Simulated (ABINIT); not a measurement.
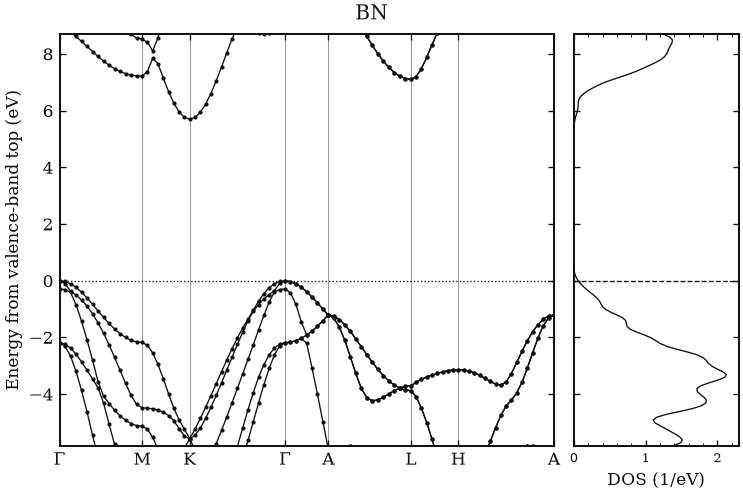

Band structure and density of states. Energies are counted from the top of the valence band. The path runs straight from each named point to the next. The DOS curve is built from the levels of the k mesh with Gaussians 0.55 eV wide, which also blur the band edges; ripples of that width can come from the mesh.

The ABINIT input:

```
# Datasets: ground state, then fixed potential
ndtset 2

# Pseudopotentials
pp_dirpath "./"
pseudos "N.GGA_PBE-JTH.xml, B.GGA_PBE-JTH.xml"

# Structure
acell 2.5539396017 2.5539396017 4.226855 Angstrom
rprim
     1.0000000000     0.0000000000     0.0000000000
    -0.5000000000     0.8660254038     0.0000000000
     0.0000000000     0.0000000000     1.0000000000
ntypat 2
znucl 7 5
natom 4
typat 1 1 2 2
xcart
    -0.0000000002     1.4745177166     0.5295234870
     1.2769698010     0.7372588582     2.6429509870
    -0.0000000002     1.4745177166     2.1122608880
     1.2769698010     0.7372588582     4.2256883880 Angstrom

# Plane-wave basis
ecut 31.0
pawecutdg 53.0

# Exchange and correlation
ixc -263267
usekden 1
pawxcdev 0

# Bands and occupations
occopt 3
tsmear 0.05 eV

# SCF cycle
nstep 100

# Output
iomode 3
prtwf 0
prteig 0
prtebands 0
enunit 1
prtden1 1
prtkden1 1

# Dataset 1
kptopt1 1
ngkpt1 12 12 6
nshiftk1 1
shiftk1 0.0 0.0 0.0
nband1 12
tolvrs1 1.0e-7

# Dataset 2: bands along G-M-K-G-A-L-H-A
iscf2 -2
getden2 1
getkden2 1
nband2 18
nbdbuf2 4
tolwfr2 1.0e-11
kptopt2 -7
ndivsm2 8
prteig2 1
kptbounds2
     0.0000000000     0.0000000000     0.0000000000
     0.5000000000     0.0000000000     0.0000000000
     0.3333333333     0.3333333333     0.0000000000
     0.0000000000     0.0000000000     0.0000000000
     0.0000000000     0.0000000000     0.5000000000
     0.5000000000     0.0000000000     0.5000000000
     0.3333333333     0.3333333333     0.5000000000
     0.0000000000     0.0000000000     0.5000000000
```

System: wurtzite BN, space group P6_3mc (No. 186), 4 atoms in the cell.

Method: SCAN, JTH PAW PBE v2.0, no spin polarisation, no spin-orbit coupling, 12×12×6 k mesh, 844 eV cutoff, Fermi-Dirac smearing of 0.05 eV (ABINIT 10.8.3 (patched build)).

### Metal, semiconductor or insulator, and what is the gap?

The material is gapped. The gap along this path is 5.70 eV and indirect, from the valence-band top at Γ to the conduction-band bottom at K; the smallest direct gap is 8.85 eV, between Γ and M.

### What are the direct gaps at K, L and M?

The direct gaps are 11.27 eV at K, 10.80 eV at L and 9.40 eV at M.

The PAW data sets were made with another functional. LDA, GGA and most meta-GGA functionals understate gaps. The cell is at −5 GPa in this functional. The usual form of BN is layered hexagonal.

The SCAN band structure behind this (4 atoms in its input) needed 3.7 min of wall time on one thread of Arm Neoverse V1. Launch command: `abinit run.abi > log 2>&1`. The host was shared, so the time is rough.
